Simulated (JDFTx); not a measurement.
**Run report: AgBr, band-structure run**

System: AgBr (Fm-3m, 2 atoms in the cell).
Method: Kohn-Sham DFT of a periodic cell, PBEsol, PseudoDojo-SR-PBEsol-0.4.1-standard, no spin polarisation (JDFTx 1.7.0 (patched build)).

The structure derives from an entry of the Crystallography Open Database.

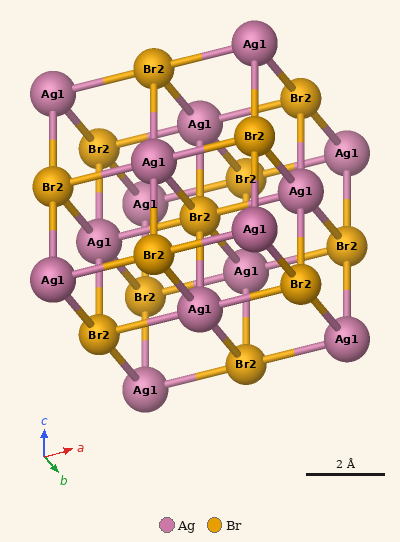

*The structure as given in the input (ball-and-stick view of the cell 4 times as large as that of the calculation, set on its symmetry axes, seen at an oblique angle; atoms are numbered from 1 in the order of the input). An atom can appear more than once, as a periodic image.*

Near neighbours in the periodic cell (some may lie outside the picture): Ag has 6 Br at 2.87 Å; Br has 6 Ag at 2.87 Å.

**Summary**

| quantity | value |
| --- | --- |
| outcome | converged |
| space group (tolerance 0.01 Å) | Fm-3m (225) |
| electrons treated | 26 |
| gap on the band path | 0.50 eV |
| hardware | 1 thread of Intel Xeon (Sapphire Rapids), 32 GiB of memory available, shared host |
| wall time | 31 s |
| peak memory | 0.14 GiB |

**Input file**
```
lattice \
    0.0000000000     5.4237974366     5.4237974366 \
    5.4237974366     0.0000000000     5.4237974366 \
    5.4237974366     5.4237974366     0.0000000000
coords-type Lattice
ion Ag     0.0000000000     0.0000000000     0.0000000000 1
ion Br     0.5000000000     0.5000000000     0.5000000000 1

ion-species pseudo/Ag.upf
ion-species pseudo/Br.upf
elec-cutoff 41 328
elec-ex-corr gga-PBEsol
elec-smearing Fermi 0.0018374661
elec-n-bands 19
electronic-minimize nIterations 30 energyDiffThreshold 1e-06
davidson-band-ratio 1.3
forces-output-coords Cartesian
include path.kpoints
symmetries none
fix-electron-density run.$VAR

dump-name bands.$VAR
dump End Ecomponents EigStats BandEigs Kpoints Forces
```

**File path.kpoints**
```
kpoint +0.0000000000 +0.0000000000 +0.0000000000 0.020000000000
kpoint +0.0714285714 +0.0000000000 +0.0714285714 0.020000000000
kpoint +0.1428571429 +0.0000000000 +0.1428571429 0.020000000000
kpoint +0.2142857143 +0.0000000000 +0.2142857143 0.020000000000
kpoint +0.2857142857 +0.0000000000 +0.2857142857 0.020000000000
kpoint +0.3571428571 +0.0000000000 +0.3571428571 0.020000000000
kpoint +0.4285714286 +0.0000000000 +0.4285714286 0.020000000000
kpoint +0.5000000000 +0.0000000000 +0.5000000000 0.020000000000
kpoint +0.5000000000 +0.0833333333 +0.5833333333 0.020000000000
kpoint +0.5000000000 +0.1666666667 +0.6666666667 0.020000000000
kpoint +0.5000000000 +0.2500000000 +0.7500000000 0.020000000000
kpoint +0.4375000000 +0.3125000000 +0.7500000000 0.020000000000
kpoint +0.3750000000 +0.3750000000 +0.7500000000 0.020000000000
kpoint +0.3281250000 +0.3281250000 +0.6562500000 0.020000000000
kpoint +0.2812500000 +0.2812500000 +0.5625000000 0.020000000000
kpoint +0.2343750000 +0.2343750000 +0.4687500000 0.020000000000
kpoint +0.1875000000 +0.1875000000 +0.3750000000 0.020000000000
kpoint +0.1406250000 +0.1406250000 +0.2812500000 0.020000000000
kpoint +0.0937500000 +0.0937500000 +0.1875000000 0.020000000000
kpoint +0.0468750000 +0.0468750000 +0.0937500000 0.020000000000
kpoint +0.0000000000 +0.0000000000 +0.0000000000 0.020000000000
kpoint +0.0833333333 +0.0833333333 +0.0833333333 0.020000000000
kpoint +0.1666666667 +0.1666666667 +0.1666666667 0.020000000000
kpoint +0.2500000000 +0.2500000000 +0.2500000000 0.020000000000
kpoint +0.3333333333 +0.3333333333 +0.3333333333 0.020000000000
kpoint +0.4166666667 +0.4166666667 +0.4166666667 0.020000000000
kpoint +0.5000000000 +0.5000000000 +0.5000000000 0.020000000000
kpoint +0.5250000000 +0.4500000000 +0.5250000000 0.020000000000
kpoint +0.5500000000 +0.4000000000 +0.5500000000 0.020000000000
kpoint +0.5750000000 +0.3500000000 +0.5750000000 0.020000000000
kpoint +0.6000000000 +0.3000000000 +0.6000000000 0.020000000000
kpoint +0.6250000000 +0.2500000000 +0.6250000000 0.020000000000
kpoint +0.5625000000 +0.2500000000 +0.6875000000 0.020000000000
kpoint +0.5000000000 +0.2500000000 +0.7500000000 0.020000000000
kpoint +0.5000000000 +0.2916666667 +0.7083333333 0.020000000000
kpoint +0.5000000000 +0.3333333333 +0.6666666667 0.020000000000
kpoint +0.5000000000 +0.3750000000 +0.6250000000 0.020000000000
kpoint +0.5000000000 +0.4166666667 +0.5833333333 0.020000000000
kpoint +0.5000000000 +0.4583333333 +0.5416666667 0.020000000000
kpoint +0.5000000000 +0.5000000000 +0.5000000000 0.020000000000
kpoint +0.4791666667 +0.4791666667 +0.5416666667 0.020000000000
kpoint +0.4583333333 +0.4583333333 +0.5833333333 0.020000000000
kpoint +0.4375000000 +0.4375000000 +0.6250000000 0.020000000000
kpoint +0.4166666667 +0.4166666667 +0.6666666667 0.020000000000
kpoint +0.3958333333 +0.3958333333 +0.7083333333 0.020000000000
kpoint +0.3750000000 +0.3750000000 +0.7500000000 0.020000000000
kpoint +0.6250000000 +0.2500000000 +0.6250000000 0.020000000000
kpoint +0.5833333333 +0.1666666667 +0.5833333333 0.020000000000
kpoint +0.5416666667 +0.0833333333 +0.5416666667 0.020000000000
kpoint +0.5000000000 +0.0000000000 +0.5000000000 0.020000000000
```

Launch command:
```bash
jdftx -c 1 -i bands.in -o bands.out
```

**Log**
```
*************** JDFTx 1.7.0 (patched build) ***************

Input parsed successfully to the following command list (including defaults):
[... the input with its defaults ...]

---------- Initializing the Grid ----------
R =
[            0       5.4238       5.4238  ]
[       5.4238            0       5.4238  ]
[       5.4238       5.4238            0  ]
unit cell volume = 319.11
G =
[  -0.579224   0.579224   0.579224  ]
[   0.579224  -0.579224   0.579224  ]
[   0.579224   0.579224  -0.579224  ]
Minimum fftbox size, Smin = [  64  64  64  ]
Chosen fftbox size, S = [  64  64  64  ]

---------- Initializing tighter grid for wavefunction operations ----------
R =
[            0       5.4238       5.4238  ]
[       5.4238            0       5.4238  ]
[       5.4238       5.4238            0  ]
unit cell volume = 319.11
G =
[  -0.579224   0.579224   0.579224  ]
[   0.579224  -0.579224   0.579224  ]
[   0.579224   0.579224  -0.579224  ]
Minimum fftbox size, Smin = [  48  48  48  ]
Chosen fftbox size, S = [  48  48  48  ]

---------- Exchange Correlation functional ----------
Initalized PBEsol GGA exchange.
Initalized PBEsol GGA correlation.

---------- Setting up pseudopotentials ----------
Width of ionic core gaussian charges (only for fluid interactions / plotting) set to 0

Reading pseudopotential file 'pseudo/Ag.upf':
  'Ag' pseudopotential, 'PBESOL' functional
  Generated using ONCVPSP code by D. R. Hamann
  19 valence electrons, 4 orbitals, 6 projectors, 1001 radial grid points, with lMax = 2
    4S    l: 0   occupation:  2.0   eigenvalue: -3.490036
    4P    l: 1   occupation:  6.0   eigenvalue: -2.150336
    4D    l: 2   occupation: 10.0   eigenvalue: -0.273895
    5S    l: 0   occupation:  1.0   eigenvalue: -0.162475
  Core radius for overlap checks: 1.53 bohrs.

Reading pseudopotential file 'pseudo/Br.upf':
  'Br' pseudopotential, 'PBESOL' functional
  Generated using ONCVPSP code by D. R. Hamann
  7 valence electrons, 2 orbitals, 6 projectors, 1001 radial grid points, with lMax = 2
    4S    l: 0   occupation:  2.0   eigenvalue: -0.739906
    4P    l: 1   occupation:  5.0   eigenvalue: -0.288675
  Core radius for overlap checks: 1.88 bohrs.

Initialized 2 species with 2 total atoms.

Folded 50 k-points by 1x1x1 to 50 k-points.

---------- Setting up k-points, bands, fillings ----------
No reducable k-points.
Computing the number of bands and number of electrons
Calculating initial fillings.
nElectrons:  26.000000   nBands: 19   nStates: 50

----- Setting up reduced wavefunction bases (one per k-point) -----
average nbasis = 4001.640 , ideal nbasis = 4001.383

---------- Setting up ewald sum ----------
Optimum gaussian width for ewald sums = 2.463395 bohr.
Real space sum over 1331 unit cells with max indices [  5  5  5  ]
Reciprocal space sum over 2197 terms with max indices [  6  6  6  ]

---------- Allocating electronic variables ----------
Reading n from file 'run.n' ... done
Initializing wave functions:  linear combination of atomic orbitals
Note: number of bands (19) exceeds available atomic orbitals (14)

----------- Band structure minimization -------------
Minimization will be done independently for each quantum number.

---- Minimization of quantum number:     0  [ +0.0000000 +0.0000000 +0.0000000 ]  0.040000000 ----
BandDavidson: Iter:   0  Eband: -0.084611461556114
BandDavidson: Iter:   1  Eband: -0.109707407734143  dEband: -2.509595e-02
BandDavidson: Iter:   2  Eband: -0.114639851755492  dEband: -4.932444e-03
BandDavidson: Iter:   3  Eband: -0.116211257877096  dEband: -1.571406e-03
[... 623 lines of inner loops ...]
BandDavidson: Iter:   8  Eband: -0.117947420284181  dEband: -1.687444e-06
BandDavidson: Iter:   9  Eband: -0.117947997477556  dEband: -5.771934e-07
BandDavidson: Converged (dEband<1.000000e-06)
	FillingsUpdate:  mu: +0.308529257  nElectrons: 26.000000
WARNING: these k-points are no uniform mesh, so that mu and the fillings of partly filled bands are only those of these points: take mu from the calculation that made the density or potential.

Dumping 'bands.eigStats' ...
	eMin: -3.012036 at state 0 ( [ +0.000000 +0.000000 +0.000000 ] spin 0 )
	HOMO: +0.298359 at state 26 ( [ +0.500000 +0.500000 +0.500000 ] spin 0 )
	mu  : +0.308529
	LUMO: +0.316862 at state 20 ( [ +0.000000 +0.000000 +0.000000 ] spin 0 )
	eMax: +0.846540 at state 7 ( [ +0.500000 +0.000000 +0.500000 ] spin 0 )
	HOMO-LUMO gap: +0.018503
	Optical gap  : +0.090046 at state 20 ( [ +0.000000 +0.000000 +0.000000 ] spin 0 )
Done!
```
